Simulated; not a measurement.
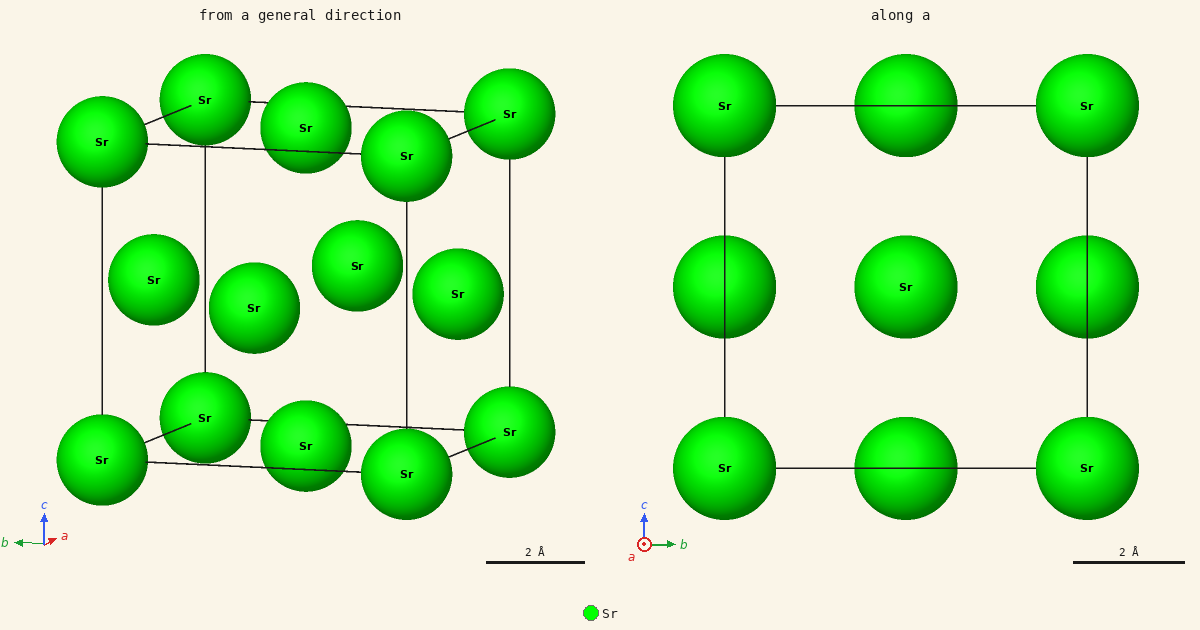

View from a general direction and along the a axis, drawn as a spheres-only model. Lines trace the edges of the conventional unit cell.

**How many atoms does the cell contain?**

4 (strontium), counting shared atoms by their share.

**Which Bravais lattice does it have?**

Face-centred cubic.

**Identify the space group.**

Fm-3m (No. 225), with Sr on 4a.

**What structure family is shown?**

Face-centred cubic (Cu type).

The model was built from a structure as deposited in the Crystallography Open Database. The cell was then strained or its atoms displaced on purpose. It was run through an electronic-structure code as a DFT input.

Timing: the PBE single point behind this took 2.9 s of wall time on one thread (processor not recorded). The program was a development build.
